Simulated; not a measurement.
The cell below is Ga2AsP in space group R3m. Origin of the cell: coordinates from a relaxation with DFT PBEsol, scalar-relativistic, plane waves, PAW.

```
Ga P As
1.0
     3.92216    0.00000    0.00000
    -1.96108    3.39669    0.00000
     0.00000    0.00000   19.22588
Ga P As
6 3 3
Direct
  0.00000 0.00000 0.00250
  0.33333 0.66667 0.16409
  0.66667 0.33333 0.33583
  0.00000 0.00000 0.49742
  0.33333 0.66667 0.66916
  0.66667 0.33333 0.83075
  0.33333 0.66667 0.04156
  0.00000 0.00000 0.37489
  0.66667 0.33333 0.70822
  0.66667 0.33333 0.20853
  0.33333 0.66667 0.54186
  0.00000 0.00000 0.87519
```

The atoms' radii are covalent radii (Cordero): Ga 1.22 Å, P 1.07 Å, As 1.19 Å.

> Find the largest hole by geometry, and further ones that a grid search gives (radius above 0.15 Å; smaller ones may be missed, and maxima closer than 0.25 Å are merged).

| hole | site | x, y, z | radius (Å) | nearest atoms | shape |
| --- | --- | --- | --- | --- | --- |
| V1 | 3a | 0.000, 0.000, 0.745 | 1.30 | 3 P + 1 As (then 6 Ga) | tetrahedral |
| V2 | 3a | 0.667, 0.333, 0.588 | 1.24 | 3 As + 1 P (then 6 Ga) | tetrahedral |
| V3 | 3a | 0.333, 0.667, 0.290 | 1.21 | 4 Ga (then 3 As) | tetrahedral |
| V4 | 3a | 0.667, 0.333, 0.460 | 1.16 | 4 Ga (then 3 As) | tetrahedral |
| V5 | 9b | 0.130, 0.260, 0.271 | 1.12 | 3 Ga + 2 As + 1 P | distorted octahedral |

Nearest atoms are those whose sphere lies within 0.15 Å of the hole's sphere; in brackets, those within 0.5 Å. The largest sphere that fits anywhere has a diameter of 2.61 Å; the largest that can travel through the crystal, about 2.2 Å.

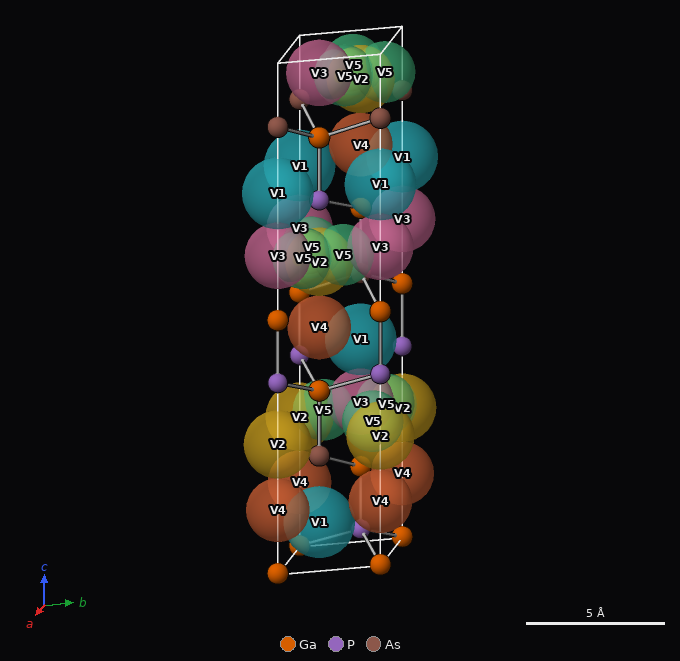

Translucent spheres (V1, V2, V3, V4, V5) fill the 5 holes listed first by a grid search for holes with a radius above 0.15 Å (the largest is sure; smaller ones may be missed, and maxima closer than 0.25 Å are merged) at their true size; atoms are drawn smaller than their model radii. View slightly off an axis.

A run of the PBEsol cell relaxation behind this (4 atoms in its input) needed 21 s of wall time on 4 threads of Intel Xeon 6975P-C (Granite Rapids), with a peak memory of 0.72 GiB. Command: `dft run input.yaml --threads 4 --pin off --max-ram 8192MiB --backend cpu --events-out ev --progress --plain --runs-dir out`. The host was shared, and the program was a development build.
